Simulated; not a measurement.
Geometry relaxation of Ge (part 1 of 2)

- system: Ge (P-1, 2 atoms in the cell)
- method: DFT r2SCAN, scalar-relativistic, plane waves, PAW

The structure derives from a Materials Project entry. The run did not end well. It belongs to a series of runs on one base structure; here: all atoms moved at random, sigma 0.1 A a component, cell strained at random, sigma 0.01; relaxed back. Figures and captions count atoms from 1; the log counts them from 0 in places.

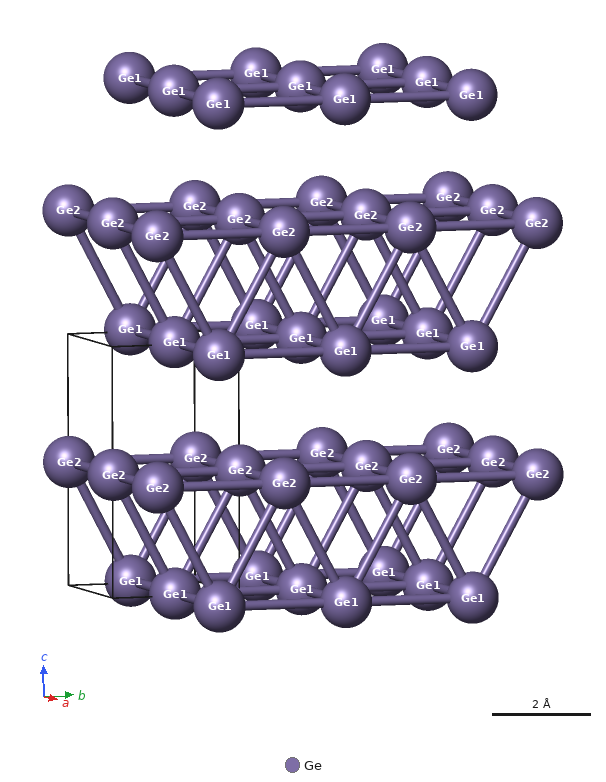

Figure 1. The input geometry (ball-and-stick view of the cell of the calculation, repeated 2 × 3 × 2, seen slightly off an axis; atoms are numbered from 1 in the order of the input).

## Input file
```yaml
crystal:
  lattice:
    - [-0.0460492687, 0.0100091778, -2.669744982]
    - [2.7817315826, 0.0089706057, 0.0482649752]
    - [-0.0164983473, -5.1569644414, 0.0192941845]
  atoms:
    - { symbol: Ge, position: [-0.0220990631, 0.5002123618, 0.0082509938] }
    - { symbol: Ge, position: [0.0220990631, -0.0002123618, 0.4917490062] }
basis:
  ecutwfc: 500
kpoints:
  mp_grid: { grid: [12, 12, 8] }
hamiltonian:
  xc: r2scan
scf:
  occupations: { method: gaussian, width: 0.15 }
output:
  forces: true
  stress: true
  eigenvalues: true
relax:
  adjacent_minimum: "off"
  f_tol: 0.01
  max_steps: 80
  cell: { stress_tol: 0.1 }
```

Machine: 1 thread of Intel Xeon @ 2.50GHz (Skylake/Cascade Lake), 189 GiB of memory available, shared host.

Command:
```bash
dft run input.yaml --threads 1 --pin off --max-ram 2560MiB --backend cpu --events-out ev --progress --plain --runs-dir out
```

## The program's output
```
Engine: dft, x86_64-unknown-linux-gnu
Pseudopotentials: kind: paw
Pseudopotential: Ge, paw, valence charge 14, recommended cutoff 500 eV (meta_gga), Ge.paw
Functional definition: r2SCAN
  parameter k0 = 0.174
  parameter k1 = 0.065
  parameter a1 = 4.9479
  exchange = r2scan_x(k0 = k0, k1 = k1, a1 = a1)
  correlation = r2scan_c
Crystal: 2 atoms, lattice volume = 38.286 Å³
Basis set: ecut = 500 eV, 965 PW (Γ), exchange–correlation on 80×96×160 points (64 copies of the dense FFT grid, shifted against one another)
Bands: 18, of which v1, the nominal top of the filled ones, is band 14 counted from 1 (13 counted from 0)
Symmetry: 2 space group operations
Space group: P-1 (ITA 2), of the structure as read, at distance tolerance 3.4e-5 Å
k-points: 580 of 1152
Non-local potential: Ge, projectors of the file, l = 0: 2, l = 1: 2, l = 2: 3, l = 3: 1
PAW form: soft (Blöchl's): semilocal exchange-correlation on the pseudo side does not see the compensation charge
PAW frozen core: Ge, regenerated for the run's functional (the file was generated under x = pbe(κ = 0.804, μ = 0.2195149727645171), c = pbe(β = 0.06672455060314922))
PAW one-centre angular grid: Ge, 590 points (default); XC on 160 Gauss nodes
Initial density: superposition of atomic densities (neutral atoms: chi_scale 0, normalization atom), corrected by the library's trained network
Initial wavefunctions: pseudopotential atomic-orbital guess
Functional: x = r2scan, c = r2scan; τ floored in thin density (d = 2e-4 eV/Å³)
SCF iter   1: F=—  HF=-8604.981143 eV  |F-HF|=—  |Δ(HF+E_count)|=         —  Δρ=6.50e-3  dr2=5.55e-3  dr2_τ=1.32e-3  ethr=1.77e-3  ⟨swp⟩=5.1  Hψ=42928  notcnv=0
preconditioner: auto → Kerker (q_TF=auto, 2.590 Å⁻¹)  [metal: Δε(μ)=0.004 eV  Ē_g=24.493 eV  σ=0.150 eV  W_gap=0.01  n_scr=12 (ndim 8)  ℏωp=31.8 eV  f_vac=0.000  D(μ)=0.87/eV (n_scr^D=2)]
SCF iter   2: F=—  HF=-8605.003289 eV  |F-HF|=—  |Δ(HF+E_count)|=   2.21e-2  Δρ=2.21e-3  dr2=9.80e-4  dr2_τ=2.27e-5  ethr=1.98e-5  ⟨swp⟩=2.0  Hψ=25131  notcnv=0  defer=79
SCF iter   3: F=—  HF=-8605.003674 eV  |F-HF|=—  |Δ(HF+E_count)|=   3.86e-4  Δρ=1.48e-3  dr2=5.07e-4  dr2_τ=5.48e-6  ethr=3.50e-6  ⟨swp⟩=1.0  Hψ=10341  notcnv=0  defer=79
SCF iter   4: F=—  HF=-8605.003877 eV  |F-HF|=—  |Δ(HF+E_count)|=   2.03e-4  Δρ=2.42e-4  dr2=2.77e-5  dr2_τ=2.14e-7  ethr=1.81e-6  ⟨swp⟩=2.0  Hψ=12632  notcnv=0  defer=79
SCF iter   5: F=—  HF=-8605.003888 eV  |F-HF|=—  |Δ(HF+E_count)|=   1.09e-5  Δρ=5.61e-5  dr2=1.54e-6  dr2_τ=8.36e-9  ethr=9.89e-8  ⟨swp⟩=2.0  Hψ=12582  notcnv=0  defer=79
SCF iter   6: F=-8605.003889 eV  HF=-8605.003889 eV  |F-HF|=1.98e-9  |Δ(HF+E_count)|=   5.11e-7  Δρ=8.87e-6  dr2=3.29e-8  dr2_τ=1.94e-10  ethr=3.57e-10  ⟨swp⟩=3.7  Hψ=37679  notcnv=0
SCF 1 converged in 6 iterations: F = -8605.003889 eV  dr2 = 3.29e-8
  greatest PAW one-centre occupation: 0.998 electrons in one spin orbital (limit 2), on the Ge atom at site 1 (counted from 0), in its partial waves of l = 2
relax step   1: F+E_penalty+E_count = -8605.00388858 eV  Δ(F+E_penalty+E_count) = +0.000e0 eV  max|allowed force component| = 1.148e-1 eV/Å  Δτ_max = 0.0000 Å  P = -1.106 GPa  Ω = 38.286 Å³  (6 SCF iters, dr2 threshold 1.00e-7 eV, accepted)
Crystal: 2 atoms, lattice volume = 36.946 Å³
Basis set: ecut = 500 eV, 935 PW (Γ), exchange–correlation on 80×96×160 points (64 copies of the dense FFT grid, shifted against one another)
Initial density: handed on by an earlier stage of this run
Initial wavefunctions: those handed on with the density
iter 1 solved again at ethr=4.42e-5 eV; its pass at ethr=3.10e-3 eV (dr2=1.24e-2 eV) is discarded
SCF iter   1: F=—  HF=-8604.891140 eV  |F-HF|=—  |Δ(HF+E_count)|=         —  Δρ=8.11e-3  dr2=1.25e-2  dr2_τ=1.21e-1  ethr=4.42e-5  ⟨swp⟩=1.1  Hψ=58715  notcnv=0
preconditioner: auto → Kerker (q_TF=auto, 2.605 Å⁻¹)  [metal: Δε(μ)=0.009 eV  Ē_g=24.519 eV  σ=0.150 eV  W_gap=0.04  n_scr=12 (ndim 8)  ℏωp=32.3 eV  f_vac=0.000  D(μ)=0.72/eV (n_scr^D=2)]
SCF iter   2: F=—  HF=-8605.029122 eV  |F-HF|=—  |Δ(HF+E_count)|=   1.38e-1  Δρ=5.91e-3  dr2=6.89e-3  dr2_τ=5.04e-5  ethr=4.42e-5  ⟨swp⟩=2.4  Hψ=20038  notcnv=0
SCF iter   3: F=—  HF=-8605.030031 eV  |F-HF|=—  |Δ(HF+E_count)|=   9.09e-4  Δρ=2.59e-3  dr2=1.88e-3  dr2_τ=1.16e-5  ethr=2.46e-5  ⟨swp⟩=1.0  Hψ=10473  notcnv=0
SCF iter   4: F=—  HF=-8605.030300 eV  |F-HF|=—  |Δ(HF+E_count)|=   2.69e-4  Δρ=4.05e-4  dr2=6.22e-5  dr2_τ=9.02e-7  ethr=6.73e-6  ⟨swp⟩=2.1  Hψ=12197  notcnv=0
SCF iter   5: F=—  HF=-8605.030324 eV  |F-HF|=—  |Δ(HF+E_count)|=   2.45e-5  Δρ=1.53e-4  dr2=8.89e-6  dr2_τ=1.80e-7  ethr=2.22e-7  ⟨swp⟩=2.0  Hψ=18580  notcnv=0
SCF iter   6: F=—  HF=-8605.030319 eV  |F-HF|=—  |Δ(HF+E_count)|=   5.09e-6  Δρ=7.37e-5  dr2=2.30e-6  dr2_τ=1.17e-8  ethr=3.18e-8  ⟨swp⟩=2.0  Hψ=18585  notcnv=0
SCF iter   7: F=—  HF=-8605.030320 eV  |F-HF|=—  |Δ(HF+E_count)|=   4.21e-7  Δρ=3.01e-5  dr2=4.00e-7  dr2_τ=2.00e-9  ethr=8.23e-9  ⟨swp⟩=2.0  Hψ=12657  notcnv=0
SCF iter   8: F=-8605.030320 eV  HF=-8605.030320 eV  |F-HF|=1.66e-8  |Δ(HF+E_count)|=   4.46e-8  Δρ=1.38e-5  dr2=8.09e-8  dr2_τ=2.38e-10  ethr=7.14e-10  ⟨swp⟩=4.2  Hψ=33152  notcnv=0
SCF 2 converged in 8 iterations: F = -8605.030320 eV  dr2 = 8.09e-8
relax step   2: F+E_penalty+E_count = -8605.03031961 eV  Δ(F+E_penalty+E_count) = -2.643e-2 eV  max|allowed force component| = 8.324e-2 eV/Å  Δτ_max = 0.1303 Å  P = +1.092 GPa  Ω = 36.946 Å³  energy of the carried Pulay correction = +4.706e-4 eV  (8 SCF iters, dr2 threshold 2.00e-7 eV, accepted)
Crystal: 2 atoms, lattice volume = 37.593 Å³
Basis set: ecut = 500 eV, 953 PW (Γ), exchange–correlation on 80×96×160 points (64 copies of the dense FFT grid, shifted against one another)
iter 1 solved again at ethr=4.27e-6 eV; its pass at ethr=3.10e-3 eV (dr2=1.20e-3 eV) is discarded
SCF iter   1: F=—  HF=-8605.016929 eV  |F-HF|=—  |Δ(HF+E_count)|=         —  Δρ=2.97e-3  dr2=1.19e-3  dr2_τ=1.89e-2  ethr=4.27e-6  ⟨swp⟩=1.6  Hψ=59704  notcnv=0
preconditioner: auto → Kerker (q_TF=auto, 2.598 Å⁻¹)  [metal: Δε(μ)=0.002 eV  Ē_g=24.424 eV  σ=0.150 eV  W_gap=0.01  n_scr=12 (ndim 8)  ℏωp=32.0 eV  f_vac=0.000  D(μ)=0.62/eV (n_scr^D=2)]
SCF iter   2: F=—  HF=-8605.049104 eV  |F-HF|=—  |Δ(HF+E_count)|=   3.22e-2  Δρ=2.31e-3  dr2=9.62e-4  dr2_τ=6.07e-6  ethr=4.25e-6  ⟨swp⟩=2.1  Hψ=18331  notcnv=0
SCF iter   3: F=—  HF=-8605.049261 eV  |F-HF|=—  |Δ(HF+E_count)|=   1.58e-4  Δρ=1.01e-3  dr2=2.64e-4  dr2_τ=1.21e-6  ethr=3.44e-6  ⟨swp⟩=1.0  Hψ=10440  notcnv=0
SCF iter   4: F=—  HF=-8605.049305 eV  |F-HF|=—  |Δ(HF+E_count)|=   4.34e-5  Δρ=1.87e-4  dr2=1.23e-5  dr2_τ=1.45e-7  ethr=9.42e-7  ⟨swp⟩=1.9  Hψ=11964  notcnv=0
SCF iter   5: F=—  HF=-8605.049308 eV  |F-HF|=—  |Δ(HF+E_count)|=   2.75e-6  Δρ=8.05e-5  dr2=2.17e-6  dr2_τ=3.14e-8  ethr=4.40e-8  ⟨swp⟩=2.0  Hψ=18296  notcnv=0
SCF iter   6: F=-8605.049308 eV  HF=-8605.049308 eV  |F-HF|=8.24e-8  |Δ(HF+E_count)|=   3.10e-7  Δρ=1.95e-5  dr2=1.05e-7  dr2_τ=9.81e-10  ethr=7.14e-10  ⟨swp⟩=3.0  Hψ=41339  notcnv=0
SCF 3 converged in 6 iterations: F = -8605.049308 eV  dr2 = 1.05e-7
relax step   3: F+E_penalty+E_count = -8605.04930799 eV  Δ(F+E_penalty+E_count) = -1.899e-2 eV  max|allowed force component| = 2.525e-2 eV/Å  Δτ_max = 0.0504 Å  P = -0.304 GPa  Ω = 37.593 Å³  energy of the carried Pulay correction = +2.414e-4 eV  (6 SCF iters, dr2 threshold 2.00e-7 eV, accepted)
Crystal: 2 atoms, lattice volume = 37.448 Å³
iter 1 solved again at ethr=5.01e-7 eV; its pass at ethr=3.10e-3 eV (dr2=1.40e-4 eV) is discarded
SCF iter   1: F=—  HF=-8605.049287 eV  |F-HF|=—  |Δ(HF+E_count)|=         —  Δρ=6.98e-4  dr2=1.39e-4  dr2_τ=7.21e-4  ethr=5.01e-7  ⟨swp⟩=2.0  Hψ=56368  notcnv=0
preconditioner: auto → Kerker (q_TF=auto, 2.599 Å⁻¹)  [metal: Δε(μ)=0.009 eV  Ē_g=24.440 eV  σ=0.150 eV  W_gap=0.03  n_scr=12 (ndim 8)  ℏωp=32.1 eV  f_vac=0.000  D(μ)=0.58/eV (n_scr^D=2)]
SCF iter   2: F=—  HF=-8605.050406 eV  |F-HF|=—  |Δ(HF+E_count)|=   1.12e-3  Δρ=4.78e-4  dr2=5.45e-5  dr2_τ=3.13e-7  ethr=4.97e-7  ⟨swp⟩=2.9  Hψ=18281  notcnv=0
SCF iter   3: F=—  HF=-8605.050411 eV  |F-HF|=—  |Δ(HF+E_count)|=   4.13e-6  Δρ=1.18e-4  dr2=6.94e-6  dr2_τ=6.29e-8  ethr=1.95e-7  ⟨swp⟩=1.5  Hψ=11211  notcnv=0
SCF iter   4: F=—  HF=-8605.050411 eV  |F-HF|=—  |Δ(HF+E_count)|=   1.07e-7  Δρ=4.95e-5  dr2=1.02e-6  dr2_τ=9.81e-9  ethr=2.48e-8  ⟨swp⟩=2.8  Hψ=18676  notcnv=0
SCF iter   5: F=—  HF=-8605.050411 eV  |F-HF|=—  |Δ(HF+E_count)|=   4.30e-8  Δρ=3.12e-5  dr2=4.45e-7  dr2_τ=2.58e-9  ethr=7.14e-10  ⟨swp⟩=5.0  Hψ=46439  notcnv=0
SCF iter   6: F=-8605.050411 eV  HF=-8605.050411 eV  |F-HF|=2.35e-8  |Δ(HF+E_count)|=   4.45e-8  Δρ=1.37e-5  dr2=9.77e-8  dr2_τ=3.04e-10  ethr=7.14e-10  ⟨swp⟩=4.1  Hψ=32278  notcnv=0
SCF 4 converged in 6 iterations: F = -8605.050411 eV  dr2 = 9.77e-8
relax step   4: F+E_penalty+E_count = -8605.05041053 eV  Δ(F+E_penalty+E_count) = -1.103e-3 eV  max|allowed force component| = 6.582e-3 eV/Å  Δτ_max = 0.0095 Å  P = -0.037 GPa  Ω = 37.448 Å³  energy of the carried Pulay correction = +2.924e-4 eV  (6 SCF iters, dr2 threshold 2.00e-7 eV, accepted)
Crystal: 2 atoms, lattice volume = 37.420 Å³
iter 1 solved again at ethr=3.85e-7 eV; its pass at ethr=3.10e-3 eV (dr2=1.08e-4 eV) is discarded
SCF iter   1: F=—  HF=-8605.049742 eV  |F-HF|=—  |Δ(HF+E_count)|=         —  Δρ=6.76e-4  dr2=1.02e-4  dr2_τ=6.37e-4  ethr=3.85e-7  ⟨swp⟩=2.1  Hψ=56353  notcnv=0
preconditioner: auto → Kerker (q_TF=auto, 2.600 Å⁻¹)  [metal: Δε(μ)=0.007 eV  Ē_g=24.446 eV  σ=0.150 eV  W_gap=0.02  n_scr=12 (ndim 8)  ℏωp=32.1 eV  f_vac=0.000  D(μ)=0.57/eV (n_scr^D=2)]
SCF iter   2: F=—  HF=-8605.050671 eV  |F-HF|=—  |Δ(HF+E_count)|=   9.29e-4  Δρ=4.41e-4  dr2=2.84e-5  dr2_τ=3.28e-7  ethr=3.65e-7  ⟨swp⟩=3.0  Hψ=18924  notcnv=0
SCF iter   3: F=—  HF=-8605.050684 eV  |F-HF|=—  |Δ(HF+E_count)|=   1.34e-5  Δρ=1.48e-4  dr2=5.70e-6  dr2_τ=4.46e-8  ethr=1.02e-7  ⟨swp⟩=1.5  Hψ=11368  notcnv=0
SCF iter   4: F=—  HF=-8605.050687 eV  |F-HF|=—  |Δ(HF+E_count)|=   3.06e-6  Δρ=3.28e-5  dr2=4.12e-7  dr2_τ=4.01e-9  ethr=2.03e-8  ⟨swp⟩=2.0  Hψ=12389  notcnv=0
SCF iter   5: F=-8605.050687 eV  HF=-8605.050687 eV  |F-HF|=2.56e-8  |Δ(HF+E_count)|=   1.52e-7  Δρ=1.22e-5  dr2=7.37e-8  dr2_τ=2.92e-10  ethr=7.14e-10  ⟨swp⟩=5.0  Hψ=40662  notcnv=0
SCF 5 converged in 5 iterations: F = -8605.050687 eV  dr2 = 7.37e-8
relax step   5: F+E_penalty+E_count = -8605.05068723 eV  Δ(F+E_penalty+E_count) = -2.767e-4 eV  max|allowed force component| = 1.231e-2 eV/Å  Δτ_max = 0.0090 Å  P = +0.041 GPa  Ω = 37.420 Å³  energy of the carried Pulay correction = +3.022e-4 eV  (5 SCF iters, dr2 threshold 2.00e-7 eV, accepted)
Crystal: 2 atoms, lattice volume = 37.226 Å³
Basis set: ecut = 500 eV, 947 PW (Γ), exchange–correlation on 80×96×160 points (64 copies of the dense FFT grid, shifted against one another)
iter 1 solved again at ethr=4.36e-5 eV; its pass at ethr=3.10e-3 eV (dr2=1.22e-2 eV) is discarded
SCF iter   1: F=—  HF=-8604.925908 eV  |F-HF|=—  |Δ(HF+E_count)|=         —  Δρ=7.44e-3  dr2=1.24e-2  dr2_τ=7.63e-2  ethr=4.36e-5  ⟨swp⟩=1.0  Hψ=58729  notcnv=0
preconditioner: auto → Kerker (q_TF=auto, 2.602 Å⁻¹)  [metal: Δε(μ)=0.019 eV  Ē_g=24.536 eV  σ=0.150 eV  W_gap=0.07  n_scr=12 (ndim 8)  ℏωp=32.2 eV  f_vac=0.000  D(μ)=0.52/eV (n_scr^D=2)]
SCF iter   2: F=—  HF=-8605.045515 eV  |F-HF|=—  |Δ(HF+E_count)|=   1.20e-1  Δρ=4.79e-3  dr2=3.10e-3  dr2_τ=4.11e-5  ethr=4.36e-5  ⟨swp⟩=2.6  Hψ=20542  notcnv=0
SCF iter   3: F=—  HF=-8605.046931 eV  |F-HF|=—  |Δ(HF+E_count)|=   1.42e-3  Δρ=2.15e-3  dr2=8.95e-4  dr2_τ=8.10e-6  ethr=1.11e-5  ⟨swp⟩=1.0  Hψ=10652  notcnv=0
SCF iter   4: F=—  HF=-8605.047523 eV  |F-HF|=—  |Δ(HF+E_count)|=   5.92e-4  Δρ=3.59e-4  dr2=3.79e-5  dr2_τ=4.99e-7  ethr=3.20e-6  ⟨swp⟩=2.0  Hψ=12742  notcnv=0
SCF iter   5: F=—  HF=-8605.047551 eV  |F-HF|=—  |Δ(HF+E_count)|=   2.85e-5  Δρ=1.20e-4  dr2=5.84e-6  dr2_τ=8.02e-8  ethr=1.36e-7  ⟨swp⟩=2.0  Hψ=18571  notcnv=0
SCF iter   6: F=—  HF=-8605.047549 eV  |F-HF|=—  |Δ(HF+E_count)|=   2.60e-6  Δρ=6.87e-5  dr2=2.14e-6  dr2_τ=7.79e-9  ethr=2.09e-8  ⟨swp⟩=2.0  Hψ=18563  notcnv=0
SCF iter   7: F=—  HF=-8605.047549 eV  |F-HF|=—  |Δ(HF+E_count)|=   4.36e-7  Δρ=2.76e-5  dr2=3.34e-7  dr2_τ=1.55e-9  ethr=7.65e-9  ⟨swp⟩=2.0  Hψ=12735  notcnv=0
SCF iter   8: F=-8605.047549 eV  HF=-8605.047549 eV  |F-HF|=2.43e-8  |Δ(HF+E_count)|=   2.08e-8  Δρ=1.22e-5  dr2=6.93e-8  dr2_τ=2.05e-10  ethr=4.42e-10  ⟨swp⟩=4.1  Hψ=32371  notcnv=0
SCF 6 converged in 8 iterations: F = -8605.047549 eV  dr2 = 6.93e-8
relax step   6: F+E_penalty+E_count = -8605.04754910 eV  Δ(F+E_penalty+E_count) = +3.138e-3 eV  max|allowed force component| = 8.969e-3 eV/Å  Δτ_max = 0.0995 Å  P = +1.025 GPa  Ω = 37.226 Å³  energy of the carried Pulay correction = +3.709e-4 eV  (8 SCF iters, dr2 threshold 1.24e-7 eV, rejected (line search))
Crystal: 2 atoms, lattice volume = 37.433 Å³
iter 1 solved again at ethr=2.35e-5 eV; its pass at ethr=3.10e-3 eV (dr2=6.57e-3 eV) is discarded
```

The r2SCAN cell relaxation behind this (2 atoms in its input) was stopped at its time limit after 14 min of wall time on one thread of Intel Xeon at 2.5 GHz (Skylake/Cascade Lake). The machine was shared, and the program was a development build.
